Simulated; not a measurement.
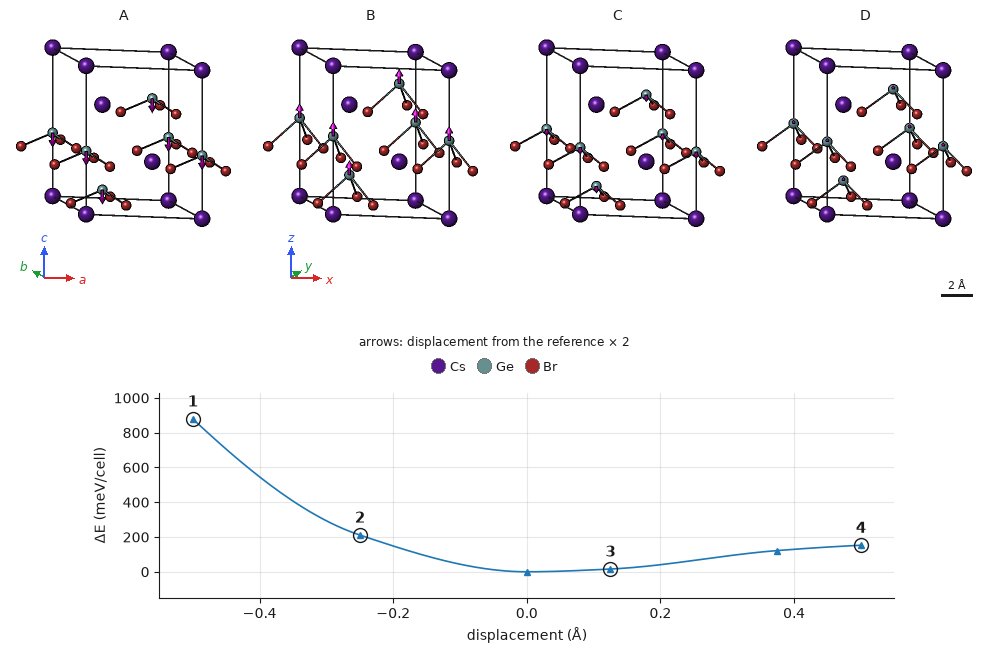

Solid CsGeBr3 (R3m): the whole Ge sublattice is shifted rigidly, along Cartesian [0 0 1], all else fixed. The frames are shuffled; the numbered points of the plot belong to them. The picture is a ball-and-stick view of the conventional cell (3 times the calculation's cell), seen slightly off an axis. Purple arrows: displacements from the reference. Lengths and directions refer to the drawn axes.

These are results of an electronic-structure code, DFT PBEsol, scalar-relativistic, plane waves, PAW, not measurements. Settings: plane-wave cutoff 420 eV; k-point mesh 6 × 6 × 6; occupations gaussian; smearing width 0.05 eV; no spin polarisation. Energies (free energies at the smearing named) are counted from the cell as listed in its source, which wasn't relaxed.

Which frame belongs to which numbered point?

Answer. Point 1 is frame A (the displacement −0.50 Å, 879 meV/cell); 2 is frame C (the displacement −0.25 Å, 211 meV/cell); 3 is frame D (the displacement 0.125 Å, 16 meV/cell); 4 is frame B (the displacement 0.50 Å, 153 meV/cell). The lowest computed point lies at the displacement 0.00 Å (0 meV/cell). At the ends of the scan the energy is 879 meV/cell (−0.50 Å) and 153 meV/cell (0.50 Å). A fit over the points gives a curvature at zero of about 4.2 eV/Å² per cell. The well is lopsided: at ±0.500 Å the energy is 5.8 times higher on the negative side. At the highest point the shortest interatomic distance is 2.33 Å, against 2.55 Å in the reference. The distortion keeps the space group R3m.

Time and hardware: 6 of the runs behind this (PBEsol single point; inputs of 5 atoms) took 13 to 15 s of wall time each (median 14 s), on one thread (processor not recorded). The program was a development build.
